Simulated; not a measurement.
# Geometry relaxation of Rb (part 2 of 2)

Rb (I4/mmm, 2 atoms in the cell); DFT PBE, scalar-relativistic, plane waves, PAW, no spin polarisation; cutoff 420 eV, 10×10×10 k-mesh, Gaussian smearing of 0.1 eV. The structure derives from an entry of the Crystallography Open Database. It belongs to a series of runs on one base structure; here: biaxial strain in the a-b plane, c and atoms relaxed: -6.0 %.

Geometry of the input (Å; fractional positions):
```
5.3303  0.0000  0.0000
0.0000  5.3303  0.0000
0.0000  0.0000  5.8747
Rb 0.0000  0.0000  0.0000
Rb 0.5000  0.5000  0.5000
```

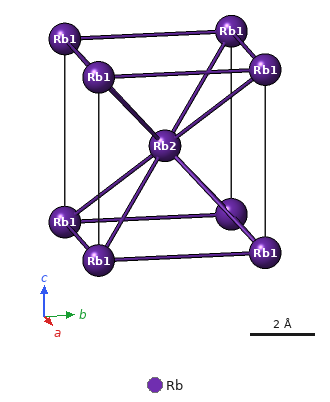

**Figure 1.** The geometry at step 2 of the log (ball-and-stick view of the cell of the calculation, seen slightly off an axis; atoms are numbered from 1 in the order of the input).

Log, continued
```
relax step   4: F+E_penalty+E_count = -6534.70361654 eV  Δ(F+E_penalty+E_count) = -2.009e-3 eV  max|allowed force component| = 1.053e-29 eV/Å  Δτ_max = 0.0000 Å  P = +0.023 GPa  Ω = 180.908 Å³  energy of the carried Pulay correction = -9.211e-6 eV  fix = [a, b, gamma]  reactions: a +0.021, b +0.021 GPa  (5 SCF iters, dr2 threshold 2.80e-8 eV, accepted)
Crystal: 2 atoms, lattice volume = 182.502 Å³
Basis set: ecut = 420 eV, 3573 PW (Γ), exchange–correlation on 72×72×80 points (8 copies of the dense FFT grid, shifted against one another)
iter 1 solved again at ethr=2.26e-6 eV; its pass at ethr=3.10e-3 eV (dr2=4.07e-4 eV) is discarded
SCF iter   1: F=—  HF=-6534.703758 eV  |F-HF|=—  |Δ(HF+E_count)|=         —  Δρ=2.90e-5  dr2=3.84e-6  ethr=2.26e-6  ⟨swp⟩=2.9  Hψ=13065  notcnv=0
preconditioner: auto → Kerker (q_TF=auto, 1.854 Å⁻¹)  [metal: Δε(μ)=0.037 eV  Ē_g=2.251 eV  σ=0.100 eV  W_gap=0.20  n_scr=18 (ndim 8)  ℏωp=3.9 eV  f_vac=0.000  D(μ)=1.71/eV (n_scr^D=6)]
SCF iter   2: F=—  HF=-6534.703757 eV  |F-HF|=—  |Δ(HF+E_count)|=   1.03e-6  Δρ=2.01e-5  dr2=2.04e-6  ethr=2.13e-8  ⟨swp⟩=2.3  Hψ=2691  notcnv=0
SCF iter   3: F=—  HF=-6534.703758 eV  |F-HF|=—  |Δ(HF+E_count)|=   1.73e-6  Δρ=8.28e-6  dr2=1.30e-7  ethr=1.13e-8  ⟨swp⟩=2.7  Hψ=2731  notcnv=0
SCF iter   4: F=—  HF=-6534.703758 eV  |F-HF|=—  |Δ(HF+E_count)|=   9.38e-8  Δρ=2.47e-6  dr2=9.21e-9  ethr=7.21e-10  ⟨swp⟩=2.7  Hψ=2739  notcnv=0
SCF iter   5: F=-6534.703758 eV  HF=-6534.703758 eV  |F-HF|=9.34e-10  |Δ(HF+E_count)|=   5.81e-9  Δρ=6.54e-7  dr2=7.47e-10  ethr=9.03e-12  ⟨swp⟩=9.0  Hψ=10930  notcnv=0
SCF 5 converged in 5 iterations: F = -6534.703758 eV  dr2 = 7.47e-10
relax step   5: F+E_penalty+E_count = -6534.70375835 eV  Δ(F+E_penalty+E_count) = -1.418e-4 eV  max|allowed force component| = 4.259e-30 eV/Å  Δτ_max = 0.0000 Å  P = -0.002 GPa  Ω = 182.502 Å³  energy of the carried Pulay correction = -1.021e-5 eV  fix = [a, b, gamma]  reactions: a -0.004, b -0.004 GPa  (5 SCF iters, dr2 threshold 1.63e-9 eV, accepted)
Crystal: 2 atoms, lattice volume = 182.750 Å³
iter 1 solved again at ethr=6.74e-8 eV; its pass at ethr=3.10e-3 eV (dr2=1.21e-5 eV) is discarded
SCF iter   1: F=—  HF=-6534.703760 eV  |F-HF|=—  |Δ(HF+E_count)|=         —  Δρ=4.52e-6  dr2=9.37e-8  ethr=6.74e-8  ⟨swp⟩=3.0  Hψ=13001  notcnv=0
preconditioner: auto → Kerker (q_TF=auto, 1.854 Å⁻¹)  [metal: Δε(μ)=0.035 eV  Ē_g=2.250 eV  σ=0.100 eV  W_gap=0.19  n_scr=18 (ndim 8)  ℏωp=3.9 eV  f_vac=0.000  D(μ)=1.72/eV (n_scr^D=6)]
SCF iter   2: F=—  HF=-6534.703761 eV  |F-HF|=—  |Δ(HF+E_count)|=   8.53e-7  Δρ=3.14e-6  dr2=5.00e-8  ethr=5.20e-10  ⟨swp⟩=2.4  Hψ=2647  notcnv=0
SCF iter   3: F=—  HF=-6534.703761 eV  |F-HF|=—  |Δ(HF+E_count)|=   2.58e-8  Δρ=1.46e-6  dr2=3.53e-9  ethr=2.78e-10  ⟨swp⟩=2.8  Hψ=2730  notcnv=0
SCF iter   4: F=—  HF=-6534.703761 eV  |F-HF|=—  |Δ(HF+E_count)|=   2.08e-9  Δρ=3.81e-7  dr2=2.80e-10  ethr=1.96e-11  ⟨swp⟩=2.4  Hψ=2677  notcnv=0
SCF iter   5: F=—  HF=-6534.703761 eV  |F-HF|=—  |Δ(HF+E_count)|=  1.88e-10  Δρ=1.24e-7  dr2=2.09e-11  ethr=1.56e-12  ⟨swp⟩=2.8  Hψ=2807  notcnv=0
SCF iter   6: F=—  HF=-6534.703761 eV  |F-HF|=—  |Δ(HF+E_count)|=  1.82e-11  Δρ=2.46e-8  dr2=2.21e-12  ethr=1.00e-12  ⟨swp⟩=1.0  Hψ=1638  notcnv=0
SCF iter   7: F=-6534.703761 eV  HF=-6534.703761 eV  |F-HF|=0.00e0  |Δ(HF+E_count)|=  3.64e-12  Δρ=7.36e-9  dr2=1.97e-13  ethr=1.00e-12  ⟨swp⟩=5.6  Hψ=6594  notcnv=0
SCF 6 converged in 7 iterations: F = -6534.703761 eV  dr2 = 1.97e-13
relax step   6: F+E_penalty+E_count = -6534.70376092 eV  Δ(F+E_penalty+E_count) = -2.572e-6 eV  max|allowed force component| = 3.017e-29 eV/Å  Δτ_max = 0.0000 Å  P = -0.005 GPa  Ω = 182.750 Å³  energy of the carried Pulay correction = -1.037e-5 eV  fix = [a, b, gamma]  reactions: a -0.008, b -0.008 GPa  (7 SCF iters, accepted)
Basis set: ecut = 420 eV, 3573 PW (Γ), exchange–correlation on 72×72×90 points (8 copies of the dense FFT grid, shifted against one another)
Initial wavefunctions: pseudopotential atomic-orbital guess (no wavefunctions were taken with the density)
iter 1 solved again at ethr=1.84e-7 eV; its pass at ethr=3.10e-3 eV (dr2=3.32e-5 eV) is discarded
SCF iter   1: F=—  HF=-6534.703785 eV  |F-HF|=—  |Δ(HF+E_count)|=         —  Δρ=1.34e-5  dr2=2.91e-8  ethr=1.84e-7  ⟨swp⟩=4.0  Hψ=16721  notcnv=0
SCF iter   2: F=—  HF=-6534.703785 eV  |F-HF|=—  |Δ(HF+E_count)|=   7.23e-7  Δρ=6.88e-6  dr2=7.50e-9  ethr=1.62e-10  ⟨swp⟩=2.4  Hψ=3052  notcnv=0
SCF iter   3: F=—  HF=-6534.703785 eV  |F-HF|=—  |Δ(HF+E_count)|=   7.71e-8  Δρ=2.25e-7  dr2=4.73e-11  ethr=4.17e-11  ⟨swp⟩=2.0  Hψ=2746  notcnv=0
SCF iter   4: F=—  HF=-6534.703785 eV  |F-HF|=—  |Δ(HF+E_count)|=  3.09e-11  Δρ=7.63e-8  dr2=9.05e-12  ethr=1.00e-12  ⟨swp⟩=1.0  Hψ=1640  notcnv=0
SCF iter   5: F=-6534.703785 eV  HF=-6534.703785 eV  |F-HF|=4.55e-12  |Δ(HF+E_count)|=  1.18e-11  Δρ=1.70e-8  dr2=9.38e-13  ethr=1.00e-12  ⟨swp⟩=6.4  Hψ=8003  notcnv=0
SCF 7 converged in 5 iterations: F = -6534.703785 eV  dr2 = 9.38e-13
relax step   7: F+E_penalty+E_count = -6534.70378535 eV  Δ(F+E_penalty+E_count) = -2.442e-5 eV  max|allowed force component| = 7.124e-30 eV/Å  Δτ_max = 0.0000 Å  P = -0.005 GPa  Ω = 182.750 Å³  fix = [a, b, gamma]  reactions: a -0.008, b -0.008 GPa  stress off target by 4.24e-4 GPa on what of the cell is left free  SCF on the basis re-selected at this cell (its energy is not comparable with the rows above)  (5 SCF iters)
basis re-selected at this cell: Δ(F+E_penalty+E_count) = -2.442e-5 eV, ΔP = +0.000 GPa vs the last step (what re-selecting the basis moved, of the pressure what is left beyond the Pulay correction that the steps carried, after the strain that the cell walked since its last selection, with what the two solves' SCF thresholds leave and, on support functions, any second-order correction that the steps lacked; it is no measure of the basis error at this ecutwfc). The dense FFT grid was sized anew with the basis: this SCF ran on 36×36×45 points, the steps before it on 36×36×40, so part of this shift can come from that change (see relax.cell in the input reference). This SCF's stress stands 4.24e-4 GPa from its target on what of the cell is left free (relax.cell.stress_tol is 1.50e-2 GPa) and its largest allowed force component is 7.12e-30 eV/Å (relax.f_tol is 8.00e-3 eV/Å): within both
SCF converged after 5 iterations
Free energy (F): -6534.703785 eV
Harris-Foulkes:  -6534.703785 eV  (|F-HF|=4.55e-12)
Internal energy: -6534.695199 eV  (E = F + TS)
E sigma→0 (E₀):  -6534.699492 eV
Entropy (-TS):   -0.008586 eV (-4.293 meV/atom)
Fermi energy:    1.936573 eV
--- Per-component energies (eV) ---
  E_band       = -238.203781
  E_kinetic    = 381.465244
  E_local      = -1419.259754  (includes V_loc(G=0)·N_el)
  E_nonlocal   = 347.166148
  E_hartree    = 398.330350
  E_xc         = -258.490248
  E_vxc        = -270.289247  (∫ρ·V_xc dr)
  E_paw        = -5236.039515  (= ΣΔE_a)
  E_vpaw       = -73.946861  (= ΣTr[D̂ρ^β])
  E_aug_tail   = -0.000002  (compensation charges beyond the density's cutoff)
  E_ewald      = -747.867422
  E_smearing   = -0.008586  (= −TS)
  E_closure    = -0.000000  (closes the sum)
  Σ components = -6534.703785   (vs F -6534.703785, Δ=0.00e0)
--- Forces (eV/Å), atoms counted from 1 ---
  atom   1  Rb     0.00000000    -0.00000000     0.00000000
  atom   2  Rb     0.00000000     0.00000000     0.00000000
  max |Σ_I F_I| component: 3.73e-29 eV/Å
--- Stress (GPa, compression-positive) ---
       -0.007946       0.000000       0.000000
       -0.000000      -0.007946       0.000000
        0.000000       0.000000       0.000424
  P = ⅓ Tr σ = -0.0052 GPa (-0.052 kbar)
--- Band table (eV; the first three rows and the last of 126) ---
  k-point 0: bands = ["-26.9761", "-26.9696", "-11.1045", "-11.0710", "-11.0710", "-11.0197", "-11.0197", "-11.0188", "-0.0408", "2.8737", "3.4706", "4.0677", "5.4321"]
  k-point 1: bands = ["-26.9760", "-26.9697", "-11.1028", "-11.0697", "-11.0697", "-11.0213", "-11.0210", "-11.0210", "0.0051", "2.7227", "3.5036", "4.1536", "5.4190"]
  k-point 2: bands = ["-26.9755", "-26.9702", "-11.0977", "-11.0660", "-11.0660", "-11.0284", "-11.0246", "-11.0246", "0.1415", "2.3609", "3.6024", "4.3727", "5.3885"]
  k-point 125: bands = ["-26.9717", "-26.9717", "-11.0710", "-11.0710", "-11.0710", "-11.0710", "-11.0597", "-11.0597", "3.1305", "3.1305", "3.3238", "3.3238", "3.3238"]
--- Relaxed structure (6 steps of the walk, 6 accepted, 1 SCFs on fresh bases) ---
  F+E_penalty+E_count = -6534.70378535 eV   max|allowed force component| = 7.124e-30 eV/Å   (the final SCF, on the basis selected at the relaxed cell)
  cell:  # Å, volume = 182.7498 Å³
    - [5.3303274128, 2.3407740177044847e-129, 0.0]
    - [2.3407740177044847e-129, 5.3303274128, 0.0]
    - [0.0, 0.0, 6.432044816260509]
  atoms:
    - { symbol: Rb, position: [0.0, 0.0, 0.0] }
    - { symbol: Rb, position: [0.5000000000000001, 0.5000000000000001, 0.5000000000000001] }
```

Trajectory as extended XYZ (Å, eV, eV/Å), 7 frames, from step=1 to step=7
```
2
Lattice="5.3303 0.0000 0.0000 0.0000 5.3303 0.0000 0.0000 0.0000 5.8747" Properties=species:S:1:pos:R:3:forces:R:3 step=1 energy=-6534.69060 pressure_GPa=0.29
Rb    0.0000    0.0000    0.0000    0.0000   0.0000   0.0000
Rb    2.6652    2.6652    2.9374    0.0000   0.0000   0.0000
2
Lattice="5.3303 0.0000 0.0000 0.0000 5.3303 0.0000 0.0000 0.0000 5.9040" Properties=species:S:1:pos:R:3:forces:R:3 step=2 energy=-6534.69209 pressure_GPa=0.27
Rb    0.0000    0.0000    0.0000    0.0000   0.0000   0.0000
Rb    2.6652    2.6652    2.9520    0.0000   0.0000   0.0000
2
Lattice="5.3303 0.0000 0.0000 0.0000 5.3303 0.0000 0.0000 0.0000 6.1904" Properties=species:S:1:pos:R:3:forces:R:3 step=3 energy=-6534.70161 pressure_GPa=0.11
Rb    0.0000    0.0000    0.0000    0.0000   0.0000   0.0000
Rb    2.6652    2.6652    3.0952    0.0000   0.0000   0.0000
2
Lattice="5.3303 0.0000 0.0000 0.0000 5.3303 0.0000 0.0000 0.0000 6.3672" Properties=species:S:1:pos:R:3:forces:R:3 step=4 energy=-6534.70362 pressure_GPa=0.02
Rb    0.0000    0.0000    0.0000    0.0000   0.0000   0.0000
Rb    2.6652    2.6652    3.1836    0.0000   0.0000   0.0000
2
Lattice="5.3303 0.0000 0.0000 0.0000 5.3303 0.0000 0.0000 0.0000 6.4233" Properties=species:S:1:pos:R:3:forces:R:3 step=5 energy=-6534.70376 pressure_GPa=-0.00
Rb    0.0000    0.0000    0.0000    0.0000   0.0000   0.0000
Rb    2.6652    2.6652    3.2117    0.0000   0.0000   0.0000
2
Lattice="5.3303 0.0000 0.0000 0.0000 5.3303 0.0000 0.0000 0.0000 6.4320" Properties=species:S:1:pos:R:3:forces:R:3 step=6 energy=-6534.70376 pressure_GPa=-0.01
Rb    0.0000    0.0000    0.0000    0.0000   0.0000   0.0000
Rb    2.6652    2.6652    3.2160    0.0000   0.0000   0.0000
2
Lattice="5.3303 0.0000 0.0000 0.0000 5.3303 0.0000 0.0000 0.0000 6.4320" Properties=species:S:1:pos:R:3:forces:R:3 step=7 energy=-6534.70378 pressure_GPa=-0.01
Rb    0.0000    0.0000    0.0000    0.0000   0.0000   0.0000
Rb    2.6652    2.6652    3.2160    0.0000   0.0000   0.0000
```

Results in brief

```json
{"quantity": "outcome", "value": "converged"}
{"quantity": "space group (tolerance 0.01 Å)", "value": "I4/mmm (139)"}
{"quantity": "electrons treated", "value": "18"}
{"quantity": "free energy", "value": "−6534.7038 eV"}
{"quantity": "Fermi energy", "value": "1.937 eV"}
{"quantity": "gap on the k-point mesh", "value": "none (metallic)"}
{"quantity": "pressure", "value": "−0.01 GPa"}
{"quantity": "final volume", "value": "182.75 Å³"}
{"quantity": "largest force (length of the vector) at the end", "value": "under 0.001 eV/Å"}
{"quantity": "final cell", "value": "a = 5.330 Å, b = 5.330 Å, c = 6.432 Å, α = 90.00°, β = 90.00°, γ = 90.00°"}
{"quantity": "hardware", "value": "1 thread of Arm Neoverse V2, 24 GiB of memory available, shared host"}
{"quantity": "wall time", "value": "89 s"}
{"quantity": "peak memory", "value": "0.55 GiB"}
```
